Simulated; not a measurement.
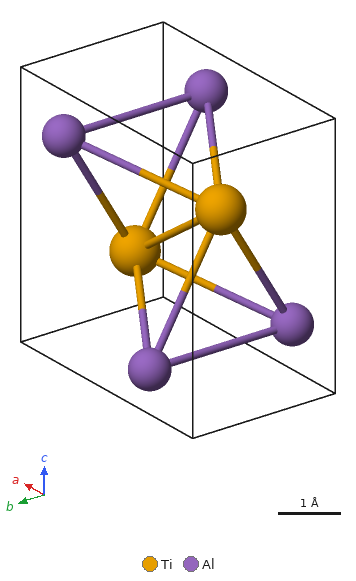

Lattice vibrations of a crystal of TiAl, at the zone centre. Style: ball-and-stick. Shown: the cell of the calculation, from a free direction.

Theory: DFT PBE, scalar-relativistic, plane waves, PAW.

Input file:
```yaml
crystal:
  lattice:
    - [4.6247025583, 0.0, 0.0]
    - [0.0, 2.8755490106, 0.0]
    - [0.0, 0.0, 4.8932726619]
  atoms:
    - { symbol: Ti, position: [0.25, 0.5, 0.6629771971] }
    - { symbol: Ti, position: [0.75, 0.5, 0.3370228029] }
    - { symbol: Al, position: [0.75, 0.0, 0.8367665548] }
    - { symbol: Al, position: [0.25, 0.0, 0.1632334452] }
basis:
  ecutwfc: 420
kpoints:
  mp_grid: { grid: [10, 16, 10] }
hamiltonian:
  xc: pbe
scf:
  occupations: { method: fermi_dirac, width: 0.15 }
output:
  eigenvalues: true
phonons:
  method: dfpt
  eigenvectors: true
```

Launched with:
```bash
dft run input.yaml --threads 1 --pin off --max-ram 2560MiB --backend cpu --events-out ev --progress --plain --runs-dir out
```

The frequencies depend somewhat on the k-mesh and the smearing.

List the optical modes.

Answer. The calculation's cell holds 4 atoms, so there are 9 optical modes, in 9 levels. The optical modes span 2B₃g + 2A_g + 2B₂g + B₃u + B₂u + B₁u. No level is unstable.

| level | symmetry | frequency (cm⁻¹) | activity |
| --- | --- | --- | --- |
| 1 | B₃g | 127 | Raman-active |
| 2 | A_g | 153 | Raman-active |
| 3 | B₂g | 173 | Raman-active |
| 4 | B₃g | 224 | Raman-active |
| 5 | B₃u | 260 | infrared-active |
| 6 | B₂u | 264 | infrared-active |
| 7 | B₂g | 308 | Raman-active |
| 8 | B₁u | 310 | infrared-active |
| 9 | A_g | 315 | Raman-active |

In this calculation the crystal has no gap, so free carriers would screen its infrared response.

The displacement patterns, 6 of the levels:

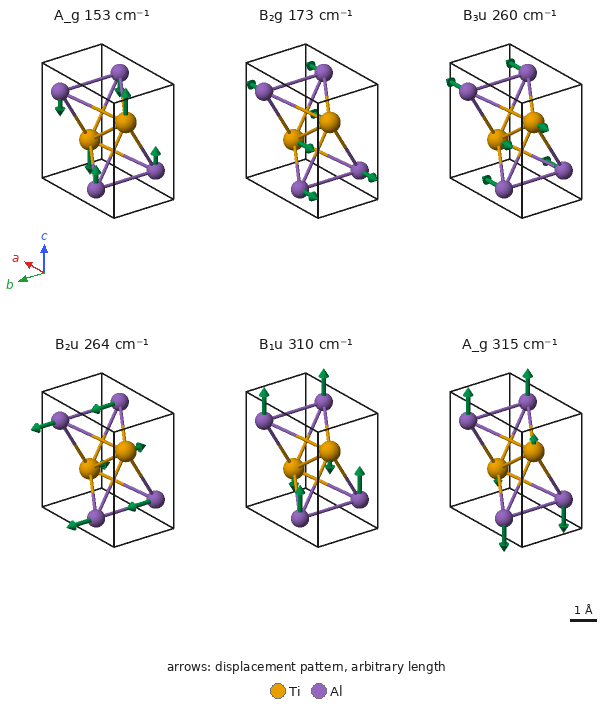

The PBE phonon run behind this took 3.7 min of wall time on one thread of Intel Xeon at 2.7 GHz, with a peak memory of 1.7 GiB. The host was shared, so the time is rough. The program was a development build.
